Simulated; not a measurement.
# Calculations on TaCuN2

### Relaxation

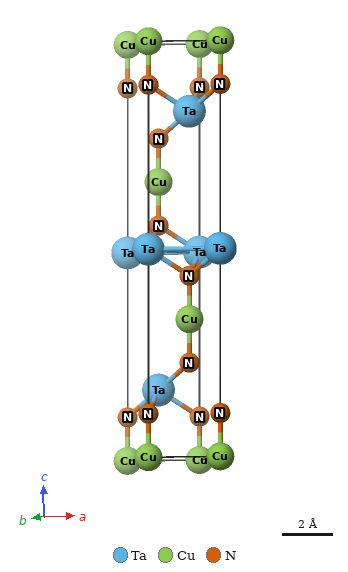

Solid TaCuN2 (set up in R-3m), before the relaxation. Style: ball-and-stick. Shown: the conventional cell (3 times the calculation's cell), from a free direction. Lengths and directions refer to the drawn axes.

Case: relaxed at 30 GPa.

Computed with DFT PBEsol, scalar-relativistic, plane waves, PAW.

Input file:
```yaml
crystal:
  lattice:
    - [1.4967976994, 0.8641765547, 5.6160552394]
    - [-1.4967976994, 0.8641765547, 5.6160552394]
    - [0.0, -1.7283531094, 5.6160552394]
  atoms:
    - { symbol: Ta, position: [0.5, 0.5, 0.5] }
    - { symbol: Cu, position: [0.0, 0.0, 0.0] }
    - { symbol: "N", position: [0.1045183985, 0.1045183985, 0.1045183985] }
    - { symbol: "N", position: [0.8954816015, 0.8954816015, 0.8954816015] }
basis:
  ecutwfc: 420
kpoints:
  mp_grid: { grid: [12, 12, 12] }
hamiltonian:
  xc: pbesol
scf:
  occupations: { method: gaussian, width: 0.01 }
output:
  forces: true
  stress: true
  eigenvalues: true
relax:
  adjacent_minimum: "off"
  f_tol: 0.008
  max_steps: 50
  cell: { stress_tol: 0.08, p_target: 30.0 }
```

Run as
```bash
dft run input.yaml --threads 1 --pin off --max-ram 2560MiB --backend cpu --events-out ev --progress --plain --runs-dir out
```

Predict the outcome.

Answer. The largest moves relative to the cell, 0.015 Å, are those of N3 and N4. N4 goes along +c. Cu and Ta stay in place. The volume changes by +0.2 %, with a = b 2.994 → 2.983 Å (−0.3 %), c 16.848 → 16.993 Å (+0.9 %). Some distances before and after: Ta1–Ta1 2.994 → 2.983 Å, Ta1–N3 2.021 → 2.028 Å. The space group stays R-3m (No. 166). After 3 accepted moves (4 points after the start) the energy has fallen by 23.5 meV per cell of the calculation. With the target pressure of 30 GPa, the enthalpy E + pV changes by −10.2 meV per cell of the calculation. The largest force component goes from 0.43 to 0.0034 eV/Å. The pressure goes from 32.03 to 30.02 GPa. At 1 point the geometry stayed and the basis and grid were re-selected for the new cell (energy shift of 0.3 meV per cell of the calculation at most each time). Cost: 51 s on 1 thread of Intel(R) Xeon(R) Platinum 8488C (Sapphire Rapids), on a shared host, peak memory 0.53 GiB.

History of the run:

| step | E − E(0), meV/atom | largest force component, eV/Å | pressure, GPa | volume, Å³/atom | note |
| --- | --- | --- | --- | --- | --- |
| 0 | 0.00 | 0.4252 | 32.03 | 10.897 |  |
| 1 | -2.21 | 0.0431 | 30.31 | 10.896 |  |
| 2 | -7.96 | 0.0110 | 29.66 | 10.926 |  |
| 3 | -5.81 | 0.0037 | 30.02 | 10.914 |  |
| 4 | -5.88 | 0.0034 | 30.02 | 10.914 | same geometry, new basis |

After the run, drawn alike:

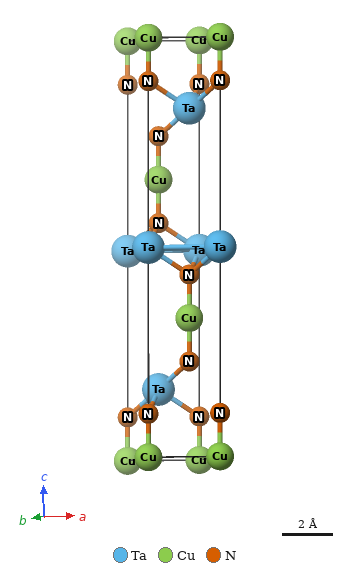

### Relaxation

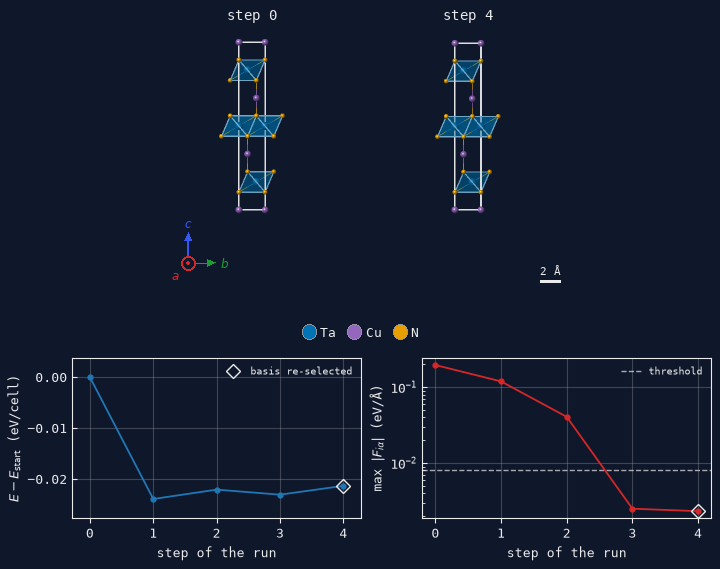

First and last geometry of a relaxation of crystalline TaCuN₂ (set up in R-3m), with the history of the run. The picture is a polyhedral view of the conventional cell (3 times the calculation's cell), seen along the a axis. Lengths and directions refer to the drawn axes.

Case: relaxed at -3 GPa.

Computed with DFT PBEsol, scalar-relativistic, plane waves, PAW. Set-up: plane-wave cutoff 420 eV; k-point mesh 12 × 12 × 12; occupations gaussian; smearing width 0.02 eV; target pressure -3 GPa; no spin polarisation; cell and atoms relaxed; force threshold 0.008 eV/Å; at most 50 steps.

> Did the run converge, and what did it change?

It converged. The largest moves relative to the cell, 0.004 Å, are those of N atoms. Cu and Ta stay in place. Cell: a = b 3.151 → 3.139 Å (−0.4 %), c 17.507 → 17.396 Å (−0.6 %). Volume −1.4 %. Some distances before and after: Ta–Ta 3.151 → 3.139 Å, N–Ta 2.110 → 2.099 Å, Cu–N 1.848 → 1.841 Å. The space group stays R-3m (No. 166). The energy falls by 21.3 meV per cell of the calculation in 3 accepted moves (4 points after the start). With the target pressure of -3 GPa, the enthalpy E + pV changes by −8.3 meV per cell of the calculation. The largest force component goes from 0.2 to 0.0023 eV/Å. Pressure: −6.27 GPa at the start and −3.04 GPa at the end. The SCF was repeated once at an unchanged geometry on a basis and grid sized afresh for the cell, which shifted the energy by 1.7 meV per cell of the calculation at most. Cost: 57 s on 1 thread of Intel(R) Xeon(R) Platinum 8488C (Sapphire Rapids) (shared host), peak memory 0.54 GiB.

### A change

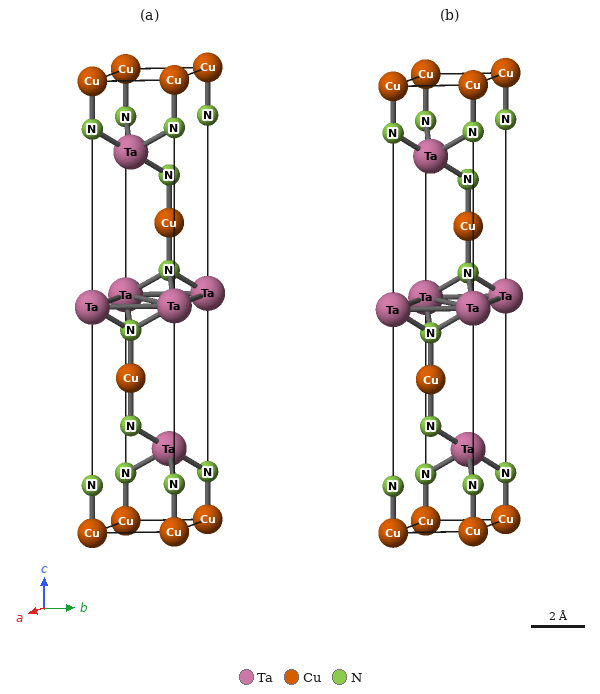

Left: crystalline TaCuN2 (set up in R-3m). Right: the same structure after one change, at the same scale. Style: ball-and-stick. Shown: the conventional cell (3 times the calculation's cell), slightly off an axis. Lengths and directions refer to the drawn axes.

These are results of DFT PBEsol, scalar-relativistic, plane waves, PAW, not measurements. (plane-wave cutoff 420 eV; k-point mesh 12 × 12 × 12; occupations gaussian; no spin polarisation) Smearing widths differ between the runs.

The crystal is put under a hydrostatic pressure of 15 GPa. Cell and atoms are relaxed at that pressure.

**How do the computed properties respond?**

It costs 32.2 meV per atom. The pressure goes from 0.0 to 15.0 GPa. Cell: a = b 3.122 → 3.045 Å (−2.4 %), c 17.343 → 17.139 Å (−1.2 %). Volume −5.9 %. The largest moves relative to the cell, 0.018 Å, are those of N atoms. Cu and Ta stay in place. Near-neighbour distances before and after: Ta–Ta 3.122 → 3.045 Å, Cu–N 1.831 → 1.791 Å, N–Ta 2.091 → 2.056 Å. The space group stays R-3m (No. 166).
